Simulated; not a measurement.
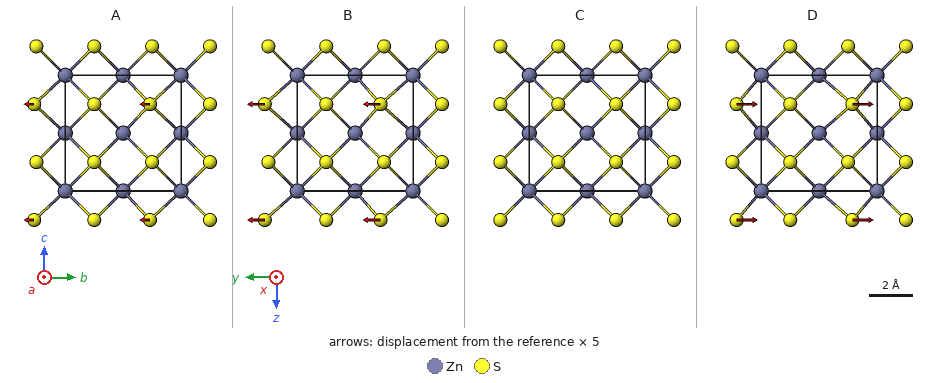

Solid ZnS (F-43m): an S atom (one in each cell of 8 atoms) is moved along Cartesian [0 1 0], all else fixed. The picture is a ball-and-stick view of the cell of the calculation, seen along the a axis. Red arrows: displacements from the reference.

Computed with an electronic-structure code, DFT PBE, scalar-relativistic, plane waves, PAW. (plane-wave cutoff 420 eV; k-point mesh 6 × 6 × 6; occupations gaussian; smearing width 0.05 eV; no spin polarisation). Energies (free energies at the smearing named) are counted from the cell as listed in its source, which wasn't relaxed.

Question: Order these geometries by energy, lowest first.

Answer: Lowest first: C (the displacement 0.00 Å, 0.0 meV/cell), A (the displacement 0.10 Å, 44.9 meV/cell), B (the displacement 0.1667 Å, 124.4 meV/cell), D (the displacement −0.20 Å, 178.8 meV/cell). Over the whole scan: of the computed points the lowest is at the displacement 0.00 Å, 0.0 meV/cell. At the ends of the scan the energy is 178.8 meV/cell (−0.20 Å) and 178.8 meV/cell (0.20 Å). A fit over the points gives a curvature at zero of about 9 eV/Å². The well is symmetric. At the highest point the shortest interatomic distance is 2.23 Å, against 2.34 Å in the reference. The distortion takes the space group from F-43m to Cmm2.

Cost: 7 of the runs behind this (PBE single point; inputs of 8 atoms) took 7.2 to 31 s of wall time each (median 22 s), on 1 to 2 threads of Arm Neoverse V2 or Intel Xeon 6975P-C (Granite Rapids). Launch command of the longest: `dft run input.yaml --threads 2 --pin off --max-ram 5120MiB --backend cpu --events-out ev --progress --plain --runs-dir out`. The hosts were shared with other jobs. The program was a development build.
